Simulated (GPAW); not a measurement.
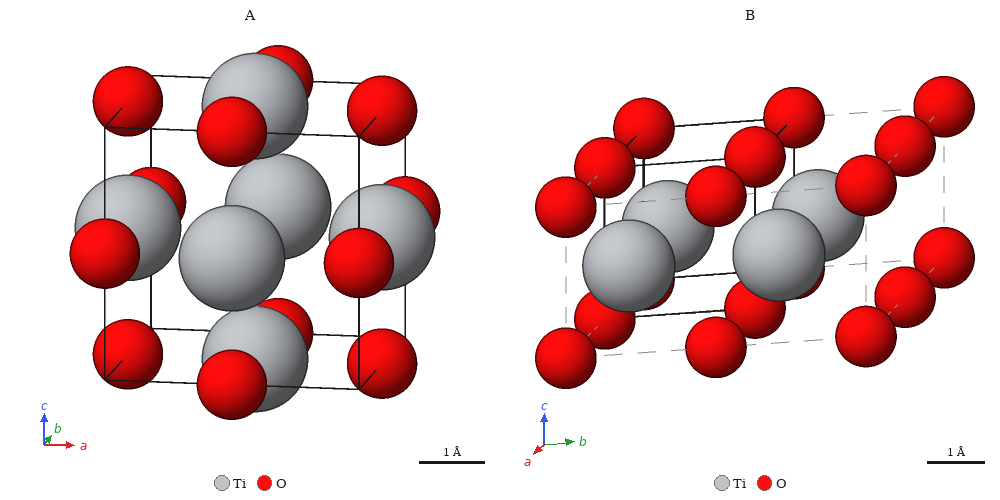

Two structures of TiO, each relaxed (cell and atoms) at zero pressure; conventional cells in solid outline, small ones repeated, each panel with its own scale. Alike in all runs: GPAW 26.7.0; functional PBEsol; dispersion D3(BJ); potentials PAW data sets generated in the run's folder for this functional; cutoff 800 eV; occupations fermi-dirac, width 0.05 eV; no spin polarisation; no spin-orbit coupling.

Question: Name the structure in each panel.

Answer: A: 6 atoms a cell on a primitive cubic lattice, Pm-3m; B: tungsten carbide (WC) type, P-6m2.

Question: Rank them by energy, lowest first.

Answer: B, then A (+113 meV/atom), static energies at zero smearing.

Question: Collect the results in a table.

Answer:
| panel | space group | E − E(lowest) (meV/atom) | volume (Å³/atom) |
| --- | --- | --- | --- |
| B | P-6m2 | 0 | 9.2 |
| A | Pm-3m | 113 | 10.8 |

The starts are database entries or structure types tried for this composition, and the most stable form need not be among them.

Caveat: the grids may change between steps.

Cost: of two timed runs behind this (PBEsol+D3(BJ) cell relaxation; inputs of 2 to 6 atoms), the shorter took 82 s of wall time and the longer 3.2 min, on one thread of Arm Neoverse V2. The hosts were shared, so the times are rough.
